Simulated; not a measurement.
System: AgI, space group Fm-3m (No. 225).

Starting cell:
```
CELL_PARAMETERS angstrom
0.00000 3.03350 3.03350
3.03350 0.00000 3.03350
3.03350 3.03350 0.00000
ATOMIC_POSITIONS crystal
Ag 0.00000 0.00000 0.00000
I 0.50000 0.50000 0.50000
```

Method: periodic Kohn-Sham DFT of a crystal at fixed atoms, scaled to the stated factor times the given cell; pressure positive in compression. Level: PBEsol.

- method: frozen-core PAW
- relativity: scalar
- k mesh: 8×8×8
- occupations: Fermi–Dirac
- smearing width: 0.01 eV
- wave cutoff: 420 eV
- PAW set: soft_2

V(given) is 27.91 Å³/atom.

What does the calculation give for the pressure against V/V(given)? The V/V(given) takes the values 0.96, 0.99, 1.02, 1.06.

The pressure falls from 0.009 GPa at V/V(given) 0.96 to −3.548 GPa at 1.06.

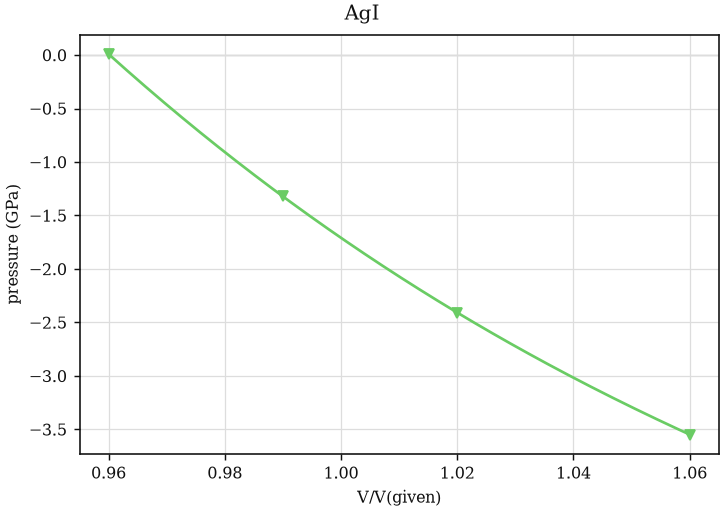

Note: PAW files made with PBE; no spin-orbit coupling on heavy atoms; small gap, it may come from the mesh.

Time and hardware: 4 timed runs behind this (inputs of 2 atoms) needed 3.8 to 5.2 s of wall time each, on one thread of Arm Neoverse V2. The hosts were shared with other jobs. The program was a development build.
